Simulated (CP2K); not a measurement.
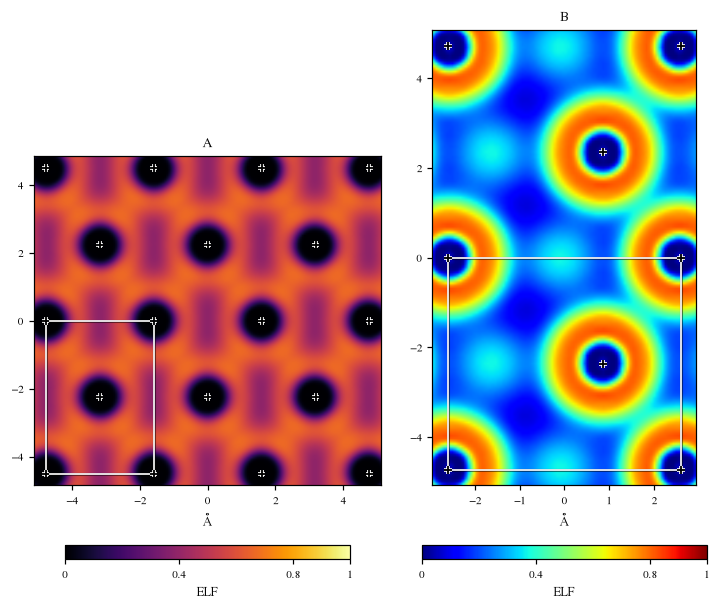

The ELF of 2 systems, each on a plane through atoms (crosses mark nuclei in the plane).

Computed with CP2K 2026.2, Kohn-Sham DFT of a periodic cell, LDA, GTH-PADE with UZH-TZVP basis.

System 1: Al, the (11̄0) plane of the conventional cell. Space group Im-3m; a cell that goes back to a database of computed crystals (as listed there, or changed since), not necessarily the ambient phase.

System 2: Ge, the (100) plane of the conventional cell. Space group Cmcm; a cell that goes back to a database of computed crystals (as listed there, or changed since), not necessarily the ambient phase.

Q: Which map belongs to which system?

A: Panel A is system 1, Al: the plane holds Al. Al–Al (2.76 Å): the ELF peaks at about 0.65 between the atoms. Panel B is system 2, Ge: the plane holds Ge. Ge–Ge (2.93 Å): the ELF is about 0.40 at the midpoint.

Of two timed runs behind this (LDA single point), the shorter took 13 s of wall time and the longer 1.8 min, on one thread of AMD EPYC 9R45 (Zen 5) or Intel Xeon Platinum 8488C (Sapphire Rapids). The hosts were shared, so the times are rough.
